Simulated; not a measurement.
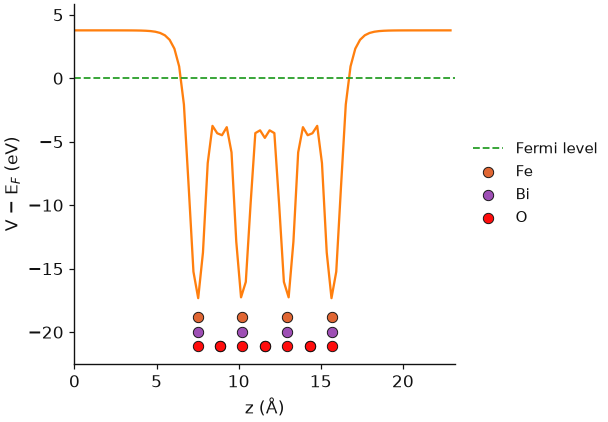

Describe the figure.

Plane-averaged electrostatic potential energy of an electron across the slab; circles at the bottom mark the heights of the atoms. System: a (110) slab cut from FeBiO₃ (Pm-3m), unrelaxed, of composition Fe₂Bi₂O₅ (not the bulk's), ended by FeBiO planes, 18 atoms in the cell. Computed with an electronic-structure code: DFT PBE, scalar-relativistic, plane waves, PAW, spin-polarised, 9×7×1 k mesh, 420 eV cutoff, Gaussian smearing of 0.1 eV.

The work function is 3.77 eV, the same on both faces. The two vacuum levels agree, so the slab has no net dipole along its normal. The outermost atoms are 8.2 Å apart, which leaves 15.0 Å of vacuum in a cell 23.2 Å high.

The run may have settled in a state above the lowest, so this need not be the ground state. The atoms aren't at rest in this cell (largest force 0.8 eV/Å), so the relaxed material can differ. Spin-orbit coupling is left out, which matters for Bi.

Time and hardware: the PBE single point behind this (18 atoms in its input) took 3.9 min of wall time on 2 threads of Intel Xeon 6975P-C (Granite Rapids), with a peak memory of 2.7 GiB. The host was shared, so the time is rough. The program was a development build.
